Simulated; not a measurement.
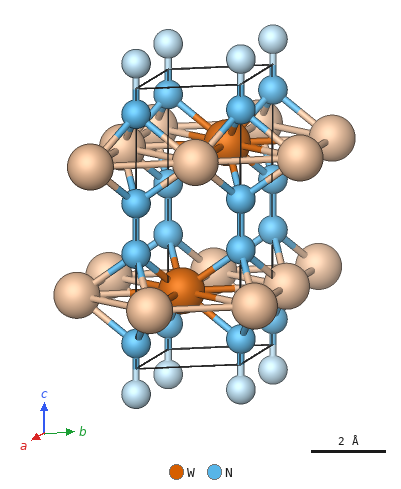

A ball-and-stick rendering, viewed slightly off an axis. The edges of the conventional unit cell are marked. Bonds that leave the box are completed with the atoms at their other ends, in fainter colours.

WN2, space group P6_3/mmc (No. 194), a = 2.931 Å, b = 2.931 Å, c = 7.786 Å, α = 90.00°, β = 90.00°, γ = 120.00°. Starting structure: a structure listed in the Materials Project. Earlier steps of the study may have refined or changed the cell and positions. An electronic-structure calculation with the program was run on it.

This one geometry was computed with an electronic-structure code (DFT, plane waves, PAW) at four levels of theory: r2SCAN, PBE with spin-orbit coupling, PBE and PBEsol.

Which level gives the highest pressure at this volume, and what does that say about its equilibrium volume?

Highest: PBE with spin-orbit coupling (-0.2 GPa) and PBE (0.0 GPa), which points to the largest equilibrium volume. Lowest, with the smallest volume: PBEsol (-9.3 GPa). Levels within 0.5 GPa of each other can't be told apart.

How does the band gap change with the level of theory?

PBE with spin-orbit coupling: a gap of 1.06 eV, indirect; PBEsol: a gap of 1.23 eV, indirect; PBE: a gap of 1.24 eV, indirect; r2SCAN: a gap of 1.37 eV, indirect.

Collect the results in a table.

| level | cutoff (eV) | k-mesh of the run's cell | gap (eV) | pressure (GPa) |
| --- | --- | --- | --- | --- |
| r2SCAN | 500 | 12×12×4 | 1.37 | -5.8 |
| PBE with spin-orbit coupling | 420 | 12×12×4 | 1.06 | -0.2 |
| PBE | 420 | 12×12×4 | 1.24 | 0.0 |
| PBEsol | 420 | 12×12×4 | 1.23 | -9.3 |

Gaps are taken on the k-mesh, the band path or extra points of each run.

Wall time of the runs with 6 atoms in the input: PBE single point with spin-orbit coupling, 1.8 min; PBEsol single point, 2.1 min; PBE single point, 2.3 min; r2SCAN single point, 2.7 min. They ran on one thread of Intel Xeon Platinum 8259CL (Skylake/Cascade Lake) or Intel Xeon at 2.7 GHz. Launch command: `dft run input.yaml --threads 1 --pin off --max-ram 2560MiB --backend cpu --events-out ev --progress --plain --runs-dir out`. This isn't a like-for-like benchmark. The hosts were shared with other jobs. The program was a development build.
